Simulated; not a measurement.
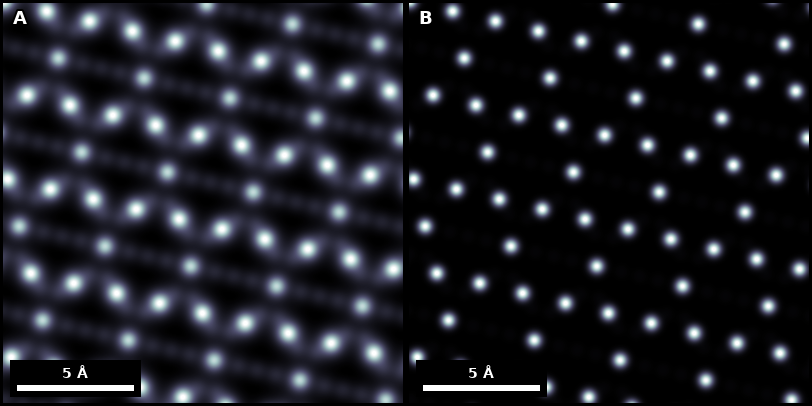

Two simulated images of the same area of WO3 (P6/mmm, No. 191) along [211], with a probe of 0.50 Å. One is incoherent Z contrast (Z^1.7 per atom), the other the projected potential of neutral atoms blurred by the probe (iDPC-like, thin sample). Brightness is counted from the darkest point of the image. Model: coordinates from a relaxation (final pressure about -3.1 GPa) with DFT, PAW plane waves, pbe.

Q: Which panel is which, and how can one tell?

B is the Z-contrast image and A the potential image. The columns of 1 O per repeat reach about 2 % of the brightest peak (1 W + 1 O) in B but about 23 % in A, mainly since the potential grows much more slowly with atomic number. The O columns show clearly in A alone.

The run behind this (12 atoms in its input) needed 62 s of wall time on 2 threads (processor not recorded). The program was a development build.
